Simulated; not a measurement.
**Density-of-states calculation of ThPd2B2C (part 2 of 3)**

The same run, continued: ThPd2B2C (I4/mmm, 6 atoms in the cell); DFT CAM-B3LYP, scalar-relativistic, plane waves, PAW, no spin polarisation; cutoff 420 eV, 6×6×6 k-mesh, Gaussian smearing of 0.05 eV. The structure derives from a Materials Project entry.

Geometry of the input (Å; fractional positions):
```
-1.9239  1.9239  5.3917
1.9239  -1.9239  5.3917
1.9239  1.9239  -5.3917
B  0.1380  0.1380  0.0000
B  0.8620  0.8620  0.0000
C  0.0000  0.0000  0.0000
Pd 0.7500  0.2500  0.5000
Pd 0.2500  0.7500  0.5000
Th 0.5000  0.5000  0.0000
```

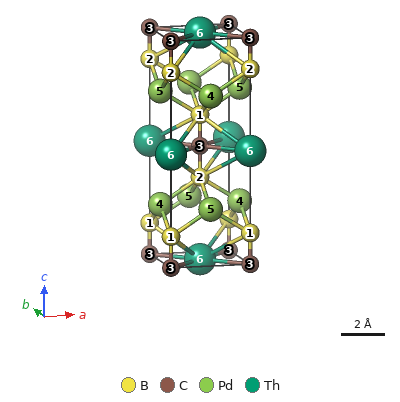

Figure 1. The input geometry (ball-and-stick view of the cell 2 times as large as that of the calculation, set on its symmetry axes, seen slightly off an axis; atoms are numbered from 1 in the order of the input).

What the program printed, continued
```
SCF iter   1: F=—  HF=-27818.140004 eV  |F-HF|=—  |Δ(HF+E_count)|=         —  Δρ=6.61e-4  dr2=2.02e-2  ethr=9.35e-5  ⟨swp⟩=3.3  Hψ=2688  notcnv=0
preconditioner: auto → none  [insulator: Δε(μ)=0.220 eV  Ē_g=14.960 eV  σ=0.050 eV  W_gap=0.72  n_scr=32 (ndim 8)  ℏωp=26.3 eV  f_vac=0.000  D(μ)=1.33/eV (n_scr^D=10)]
SCF iter   2: F=—  HF=-27818.139791 eV  |F-HF|=—  |Δ(HF+E_count)|=   2.13e-4  Δρ=1.53e-4  dr2=8.99e-3  ethr=1.59e-6  ⟨swp⟩=3.0  Hψ=2347  notcnv=0
SCF iter   3: F=—  HF=-27818.139792 eV  |F-HF|=—  |Δ(HF+E_count)|=   6.36e-7  Δρ=7.91e-5  dr2=2.81e-6  ethr=2.23e-8  ⟨swp⟩=4.0  Hψ=3353  notcnv=0
SCF iter   4: F=—  HF=-27818.139791 eV  |F-HF|=—  |Δ(HF+E_count)|=   6.70e-7  Δρ=2.14e-5  dr2=1.87e-7  ethr=4.85e-9  ⟨swp⟩=3.0  Hψ=2581  notcnv=0
SCF iter   5: F=—  HF=-27818.139791 eV  |F-HF|=—  |Δ(HF+E_count)|=   2.99e-8  Δρ=3.26e-6  dr2=9.29e-9  ethr=3.22e-10  ⟨swp⟩=3.2  Hψ=3058  notcnv=0
SCF iter   6: F=—  HF=-27818.139791 eV  |F-HF|=—  |Δ(HF+E_count)|=   1.51e-9  Δρ=1.13e-6  dr2=3.71e-10  ethr=1.60e-11  ⟨swp⟩=4.0  Hψ=3175  notcnv=0
SCF iter   7: F=-27818.139791 eV  HF=-27818.139791 eV  |F-HF|=1.82e-11  |Δ(HF+E_count)|=  4.73e-11  Δρ=2.11e-7  dr2=2.71e-11  ethr=1.34e-12 (applied; sched 1.00e-12)  ⟨swp⟩=3.0  Hψ=2343  notcnv=0
SCF 4 converged in 7 iterations: F = -27818.139791 eV  dr2 = 2.71e-11
  Residual-converged pass: ⟨swp⟩=3.0  Hψ=3002  notcnv=0  max |occ|·‖R‖ = 2.3e-7 eV (tolerance 2.7e-7 eV)  dr2=2.87e-11  dr2_onsite=2.85e-12  max |Δocc| = 2.7e-12
hybrid outer 3: dexx = +1.694e-3 eV, tail = 1.55e-2 eV, Δε = 3.77e-1 eV (about 9.43e-1 eV left of the loop's levels), ΔF = 2.47e-2 eV/Å (tail 4.18e-1)
Exchange kernel: α = 0.1900 at short range, 0.6500 at long range (ω = 0.6236 Å⁻¹), several ranges, Wigner–Seitz truncation, v(0) = 14663.8802 eV·Å³, q-mesh 6×6×6, nearest image of the exchange supercell L = 23.09 Å, pair-density grid 25×25×40, without the augmentation charges, whose exchange is taken in its separable form by FFT convolution over the k-point mesh (the finest that the files' search goes to), smooth part of the exact exchange by density-matrix convolution
Frozen-core exchange: fock
SCF iter   1: F=—  HF=-27818.146226 eV  |F-HF|=—  |Δ(HF+E_count)|=         —  Δρ=6.10e-4  dr2=1.99e-3  ethr=1.34e-4  ⟨swp⟩=2.7  Hψ=2660  notcnv=0
preconditioner: auto → none  [insulator: Δε(μ)=0.197 eV  Ē_g=14.950 eV  σ=0.050 eV  W_gap=0.50  n_scr=32 (ndim 8)  ℏωp=26.3 eV  f_vac=0.000  D(μ)=0.84/eV (n_scr^D=2)]
SCF iter   2: F=—  HF=-27818.145907 eV  |F-HF|=—  |Δ(HF+E_count)|=   3.19e-4  Δρ=2.70e-4  dr2=1.07e-3  ethr=1.62e-6  ⟨swp⟩=3.0  Hψ=2271  notcnv=0
SCF iter   3: F=—  HF=-27818.145891 eV  |F-HF|=—  |Δ(HF+E_count)|=   1.61e-5  Δρ=8.80e-5  dr2=1.01e-3  ethr=1.01e-7  ⟨swp⟩=3.2  Hψ=2664  notcnv=0
SCF iter   4: F=—  HF=-27818.145890 eV  |F-HF|=—  |Δ(HF+E_count)|=   9.97e-7  Δρ=1.69e-5  dr2=1.00e-3  ethr=7.54e-9  ⟨swp⟩=3.4  Hψ=2734  notcnv=0  defer=1
SCF iter   5: F=—  HF=-27818.145890 eV  |F-HF|=—  |Δ(HF+E_count)|=   9.32e-9  Δρ=2.21e-6  dr2=1.61e-9  ethr=2.92e-10  ⟨swp⟩=4.0  Hψ=3447  notcnv=0
SCF iter   6: F=—  HF=-27818.145890 eV  |F-HF|=—  |Δ(HF+E_count)|=  1.06e-10  Δρ=5.93e-7  dr2=2.52e-10  ethr=2.77e-12  ⟨swp⟩=3.9  Hψ=3500  notcnv=0
SCF iter   7: F=-27818.145890 eV  HF=-27818.145890 eV  |F-HF|=5.09e-11  |Δ(HF+E_count)|=  5.09e-11  Δρ=2.31e-7  dr2=5.32e-11  ethr=1.41e-12 (applied; sched 1.00e-12)  ⟨swp⟩=3.0  Hψ=2445  notcnv=0
SCF 5 converged in 7 iterations: F = -27818.145890 eV  dr2 = 5.32e-11
  Residual-converged pass: ⟨swp⟩=3.0  Hψ=2842  notcnv=0  max |occ|·‖R‖ = 2.6e-7 eV (tolerance 2.7e-7 eV)  dr2=5.56e-11  dr2_onsite=1.27e-12  max |Δocc| = 2.7e-13
hybrid outer 4: dexx = +7.915e-3 eV, tail = inf eV, Δε = 9.78e-2 eV (about 6.91e-2 eV left of the loop's levels), ΔF = 3.79e-2 eV/Å (tail inf)
Exchange kernel: α = 0.1900 at short range, 0.6500 at long range (ω = 0.6236 Å⁻¹), several ranges, Wigner–Seitz truncation, v(0) = 14663.8802 eV·Å³, q-mesh 6×6×6, nearest image of the exchange supercell L = 23.09 Å, pair-density grid 25×25×40, without the augmentation charges, whose exchange is taken in its separable form by FFT convolution over the k-point mesh (the finest that the files' search goes to), smooth part of the exact exchange by density-matrix convolution
Frozen-core exchange: fock
SCF iter   1: F=—  HF=-27818.160875 eV  |F-HF|=—  |Δ(HF+E_count)|=         —  Δρ=9.74e-4  dr2=2.76e-3  ethr=1.47e-5  ⟨swp⟩=3.2  Hψ=2684  notcnv=0
preconditioner: auto → none  [insulator: Δε(μ)=0.518 eV  Ē_g=14.938 eV  σ=0.050 eV  W_gap=0.50  n_scr=32 (ndim 8)  ℏωp=26.3 eV  f_vac=0.000  D(μ)=0.84/eV (n_scr^D=2)]
SCF iter   2: F=—  HF=-27818.160266 eV  |F-HF|=—  |Δ(HF+E_count)|=   6.09e-4  Δρ=4.13e-4  dr2=1.10e-3  ethr=2.92e-6  ⟨swp⟩=3.0  Hψ=2297  notcnv=0
SCF iter   3: F=—  HF=-27818.160227 eV  |F-HF|=—  |Δ(HF+E_count)|=   3.94e-5  Δρ=1.39e-4  dr2=9.82e-4  ethr=2.19e-7  ⟨swp⟩=3.0  Hψ=2485  notcnv=0
SCF iter   4: F=—  HF=-27818.160225 eV  |F-HF|=—  |Δ(HF+E_count)|=   2.17e-6  Δρ=2.59e-5  dr2=9.66e-4  ethr=1.82e-8  ⟨swp⟩=3.4  Hψ=2773  notcnv=0  defer=1
SCF iter   5: F=—  HF=-27818.160225 eV  |F-HF|=—  |Δ(HF+E_count)|=   1.48e-8  Δρ=5.91e-6  dr2=3.21e-8  ethr=6.04e-10  ⟨swp⟩=3.9  Hψ=3548  notcnv=0
SCF iter   6: F=—  HF=-27818.160225 eV  |F-HF|=—  |Δ(HF+E_count)|=   9.22e-9  Δρ=1.96e-6  dr2=1.63e-9  ethr=5.54e-11  ⟨swp⟩=3.2  Hψ=2993  notcnv=0
SCF iter   7: F=-27818.160225 eV  HF=-27818.160225 eV  |F-HF|=3.27e-11  |Δ(HF+E_count)|=  2.69e-10  Δρ=3.78e-7  dr2=5.49e-11  ethr=2.82e-12  ⟨swp⟩=3.3  Hψ=2751  notcnv=0
SCF 6 converged in 7 iterations: F = -27818.160225 eV  dr2 = 5.49e-11
  Residual-converged pass: ⟨swp⟩=3.6  Hψ=3040  notcnv=0  max |occ|·‖R‖ = 2.7e-7 eV (tolerance 2.7e-7 eV)  dr2=5.79e-11  dr2_onsite=1.28e-11  max |Δocc| = 5.6e-13
hybrid outer 5: dexx = +1.758e-2 eV, tail = inf eV, Δε = 2.96e-1 eV (about 5.87e1 eV left of the loop's levels), ΔF = 4.03e-2 eV/Å (tail inf)
Exchange kernel: α = 0.1900 at short range, 0.6500 at long range (ω = 0.6236 Å⁻¹), several ranges, Wigner–Seitz truncation, v(0) = 14663.8802 eV·Å³, q-mesh 6×6×6, nearest image of the exchange supercell L = 23.09 Å, pair-density grid 25×25×40, without the augmentation charges, whose exchange is taken in its separable form by FFT convolution over the k-point mesh (the finest that the files' search goes to), smooth part of the exact exchange by density-matrix convolution
Frozen-core exchange: fock
SCF iter   1: F=—  HF=-27818.178594 eV  |F-HF|=—  |Δ(HF+E_count)|=         —  Δρ=4.56e-4  dr2=3.25e-2  ethr=1.88e-5  ⟨swp⟩=3.1  Hψ=2678  notcnv=0
preconditioner: auto → Kerker (q_TF=auto, 2.587 Å⁻¹)  [metal: Δε(μ)=0.017 eV  Ē_g=14.921 eV  σ=0.050 eV  W_gap=0.19  n_scr=32 (ndim 8)  ℏωp=26.3 eV  f_vac=0.000  D(μ)=1.04/eV (n_scr^D=2)]
SCF iter   2: F=—  HF=-27818.178559 eV  |F-HF|=—  |Δ(HF+E_count)|=   3.54e-5  Δρ=2.53e-4  dr2=2.88e-2  ethr=2.95e-7  ⟨swp⟩=2.6  Hψ=2223  notcnv=0
SCF iter   3: F=—  HF=-27818.178538 eV  |F-HF|=—  |Δ(HF+E_count)|=   2.07e-5  Δρ=6.17e-5  dr2=4.01e-6  ethr=1.05e-7  ⟨swp⟩=3.0  Hψ=2390  notcnv=0
SCF iter   4: F=—  HF=-27818.178537 eV  |F-HF|=—  |Δ(HF+E_count)|=   7.69e-7  Δρ=2.36e-5  dr2=4.98e-7  ethr=6.92e-9  ⟨swp⟩=3.1  Hψ=2721  notcnv=0
SCF iter   5: F=—  HF=-27818.178537 eV  |F-HF|=—  |Δ(HF+E_count)|=   1.38e-7  Δρ=5.27e-6  dr2=2.52e-8  ethr=8.59e-10  ⟨swp⟩=3.1  Hψ=2662  notcnv=0
SCF iter   6: F=—  HF=-27818.178537 eV  |F-HF|=—  |Δ(HF+E_count)|=   5.39e-9  Δρ=7.83e-7  dr2=8.86e-10  ethr=4.34e-11  ⟨swp⟩=4.0  Hψ=3438  notcnv=0
SCF iter   7: F=-27818.178537 eV  HF=-27818.178537 eV  |F-HF|=4.37e-11  |Δ(HF+E_count)|=  2.36e-10  Δρ=2.93e-7  dr2=6.41e-11  ethr=1.63e-12 (applied; sched 1.53e-12)  ⟨swp⟩=3.2  Hψ=2665  notcnv=0
SCF 7 converged in 7 iterations: F = -27818.178537 eV  dr2 = 6.41e-11
  Residual-converged pass: ⟨swp⟩=3.0  Hψ=2982  notcnv=0  max |occ|·‖R‖ = 2.4e-7 eV (tolerance 2.7e-7 eV)  dr2=6.48e-11  dr2_onsite=5.33e-12  max |Δocc| = 3.8e-13
hybrid outer 6: dexx = +2.566e-3 eV, tail = inf eV, Δε = 4.50e-1 eV (about 5.41e0 eV left of the loop's levels), ΔF = 3.78e-2 eV/Å (tail inf)
Exchange kernel: α = 0.1900 at short range, 0.6500 at long range (ω = 0.6236 Å⁻¹), several ranges, Wigner–Seitz truncation, v(0) = 14663.8802 eV·Å³, q-mesh 6×6×6, nearest image of the exchange supercell L = 23.09 Å, pair-density grid 25×25×40, without the augmentation charges, whose exchange is taken in its separable form by FFT convolution over the k-point mesh (the finest that the files' search goes to), smooth part of the exact exchange by density-matrix convolution
Frozen-core exchange: fock
SCF iter   1: F=—  HF=-27818.187320 eV  |F-HF|=—  |Δ(HF+E_count)|=         —  Δρ=7.93e-4  dr2=1.50e-2  ethr=4.08e-4  ⟨swp⟩=2.2  Hψ=2641  notcnv=0
preconditioner: auto → none  [insulator: Δε(μ)=0.459 eV  Ē_g=14.920 eV  σ=0.050 eV  W_gap=0.53  n_scr=32 (ndim 8)  ℏωp=26.3 eV  f_vac=0.000  D(μ)=0.51/eV (n_scr^D=0)]
SCF iter   2: F=—  HF=-27818.187189 eV  |F-HF|=—  |Δ(HF+E_count)|=   1.31e-4  Δρ=2.78e-4  dr2=1.35e-2  ethr=7.21e-7  ⟨swp⟩=3.0  Hψ=2523  notcnv=0
SCF iter   3: F=—  HF=-27818.187179 eV  |F-HF|=—  |Δ(HF+E_count)|=   9.64e-6  Δρ=9.53e-5  dr2=3.10e-6  ethr=4.56e-8  ⟨swp⟩=3.0  Hψ=2406  notcnv=0
SCF iter   4: F=—  HF=-27818.187179 eV  |F-HF|=—  |Δ(HF+E_count)|=   7.36e-7  Δρ=1.65e-5  dr2=7.24e-8  ethr=5.34e-9  ⟨swp⟩=3.1  Hψ=2512  notcnv=0
SCF iter   5: F=—  HF=-27818.187179 eV  |F-HF|=—  |Δ(HF+E_count)|=   1.87e-9  Δρ=3.81e-6  dr2=1.10e-8  ethr=1.25e-10  ⟨swp⟩=4.0  Hψ=3813  notcnv=0
SCF iter   6: F=—  HF=-27818.187179 eV  |F-HF|=—  |Δ(HF+E_count)|=   3.26e-9  Δρ=1.16e-6  dr2=4.48e-10  ethr=1.90e-11  ⟨swp⟩=3.0  Hψ=2747  notcnv=0
SCF iter   7: F=-27818.187179 eV  HF=-27818.187179 eV  |F-HF|=2.91e-11  |Δ(HF+E_count)|=  2.18e-11  Δρ=2.33e-7  dr2=3.69e-11  ethr=1.54e-12 (applied; sched 1.00e-12)  ⟨swp⟩=3.0  Hψ=2652  notcnv=0
SCF 8 converged in 7 iterations: F = -27818.187179 eV  dr2 = 3.69e-11
  Residual-converged pass: ⟨swp⟩=3.0  Hψ=2900  notcnv=0  max |occ|·‖R‖ = 2.7e-7 eV (tolerance 2.7e-7 eV)  dr2=3.86e-11  dr2_onsite=4.72e-12  max |Δocc| = 9.6e-13
hybrid outer 7: dexx = +9.962e-3 eV, tail = inf eV, Δε = 4.03e-1 eV (about 1.98e0 eV left of the loop's levels), ΔF = 6.68e-2 eV/Å (tail inf)
Exchange kernel: α = 0.1900 at short range, 0.6500 at long range (ω = 0.6236 Å⁻¹), several ranges, Wigner–Seitz truncation, v(0) = 14663.8802 eV·Å³, q-mesh 6×6×6, nearest image of the exchange supercell L = 23.09 Å, pair-density grid 25×25×40, without the augmentation charges, whose exchange is taken in its separable form by FFT convolution over the k-point mesh (the finest that the files' search goes to), smooth part of the exact exchange by density-matrix convolution
Frozen-core exchange: fock
SCF iter   1: F=—  HF=-27818.198411 eV  |F-HF|=—  |Δ(HF+E_count)|=         —  Δρ=2.47e-4  dr2=1.04e-4  ethr=3.29e-4  ⟨swp⟩=2.2  Hψ=2646  notcnv=0
preconditioner: auto → none  [insulator: Δε(μ)=0.346 eV  Ē_g=14.921 eV  σ=0.050 eV  W_gap=0.50  n_scr=32 (ndim 8)  ℏωp=26.3 eV  f_vac=0.000  D(μ)=0.42/eV (n_scr^D=0)]
SCF iter   2: F=—  HF=-27818.198406 eV  |F-HF|=—  |Δ(HF+E_count)|=   5.29e-6  Δρ=5.85e-5  dr2=7.61e-5  ethr=4.49e-8  ⟨swp⟩=3.6  Hψ=2478  notcnv=0
SCF iter   3: F=—  HF=-27818.198405 eV  |F-HF|=—  |Δ(HF+E_count)|=   1.42e-7  Δρ=8.87e-6  dr2=7.49e-5  ethr=1.32e-9  ⟨swp⟩=3.5  Hψ=2679  notcnv=0
SCF iter   4: F=-27818.198650 eV  HF=-27818.198652 eV  |F-HF|=1.60e-6  |Δ(HF+E_count)|=   2.47e-4  Δρ=1.04e-4  dr2=2.22e-5  ethr=1.00e-10  ⟨swp⟩=5.3  Hψ=4867  notcnv=0  defer=1
SCF 9 stopped early in 4 iterations: F = -27818.198650 eV  dr2 = 2.22e-5
  Residual-converged pass: ⟨swp⟩=2.1  Hψ=2149  notcnv=0  max |occ|·‖R‖ = 6.7e-6 eV (tolerance 6.7e-6 eV)  dr2=2.22e-5  dr2_onsite=3.54e-7  max |Δocc| = 2.9e-24
hybrid outer 8: dexx = +3.458e-4 eV, tail = inf eV, Δε = 4.21e-1 eV (about 4.15e-1 eV left of the loop's levels), ΔF = 2.77e-2 eV/Å (tail inf)
Exchange kernel: α = 0.1900 at short range, 0.6500 at long range (ω = 0.6236 Å⁻¹), several ranges, Wigner–Seitz truncation, v(0) = 14663.8802 eV·Å³, q-mesh 6×6×6, nearest image of the exchange supercell L = 23.09 Å, pair-density grid 25×25×40, without the augmentation charges, whose exchange is taken in its separable form by FFT convolution over the k-point mesh (the finest that the files' search goes to), smooth part of the exact exchange by density-matrix convolution
Frozen-core exchange: fock
```

Timing: the CAM-B3LYP single point behind this (6 atoms in its input) took 90 s of wall time on 8 threads of Arm Neoverse V1, with a peak memory of 5 GiB. Command: `dft run input.yaml --threads 8 --pin off --max-ram 12288MiB --backend cpu --events-out ev --progress --plain --runs-dir out`. The host was shared with other jobs. The program was a development build.
